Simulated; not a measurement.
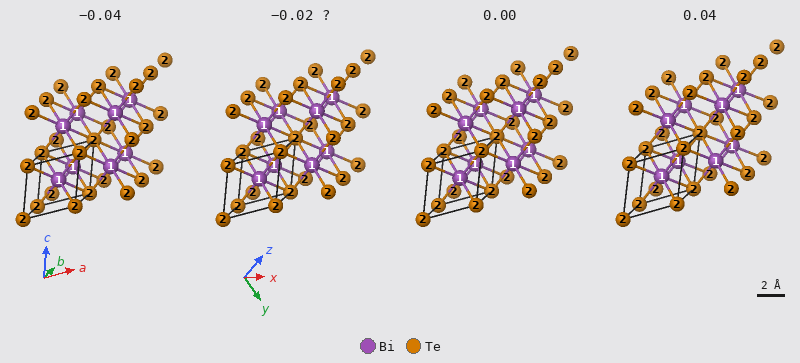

Energy scan for a crystal of BiTe (R-3m), in which the cell is strained along z alone, with the atoms kept at their fractional coordinates. x, y and z are the Cartesian axes of the input. A ball-and-stick model of the cell of the calculation, repeated 2 × 2 × 2 with one cell outlined, seen slightly off an axis.

These are results of an electronic-structure code, DFT PBEsol, scalar-relativistic, plane waves, PAW, not measurements. Settings: plane-wave cutoff 420 eV; k-point mesh 18 × 18 × 18; occupations gaussian; smearing width 0.15 eV; no spin polarisation. Energies (free energies at the smearing named) are counted from the relaxed crystal.

| strain | energy change (meV/atom) |
| --- | --- |
| −0.040 | 8.0 |
| −0.030 | 4.5 |
| −0.020 | ? |
| −0.010 | 0.5 |
| 0.000 | 0.0 |
| 0.010 | 0.4 |
| 0.020 | 1.6 |
| 0.030 | 3.7 |
| 0.035 | 5.1 |
| 0.040 | 6.6 |

> Fill in the missing row.

A straight line between the two neighbours gives 2.5 meV/atom. A cubic through the four nearest rows (−0.040, −0.030, −0.010, 0.000) gives, with Lagrange weights, (−0.1667)(8.0) + (0.6667)(4.5) + (0.6667)(0.5) + (−0.1667)(0.0) = 2.0 meV/atom. The calculation gives 2.0 meV/atom, so the cubic is right to the digits shown and the straight line 0.5 meV/atom too high, as the curve bends upwards here.

The whole profile:

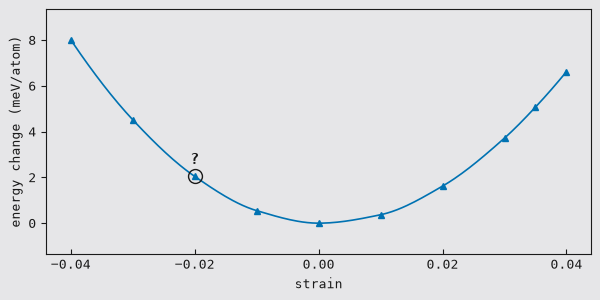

Run times: 10 of the runs behind this (PBEsol single point; inputs of 2 atoms) took 17 to 26 s of wall time each (median 19 s), on one thread of Intel Xeon 6975P-C (Granite Rapids). Launch command: `dft run input.yaml --threads 1 --pin off --max-ram 2560MiB --backend cpu --events-out ev --progress --plain --runs-dir out`. The hosts were shared, so the times are rough. The program was a development build.
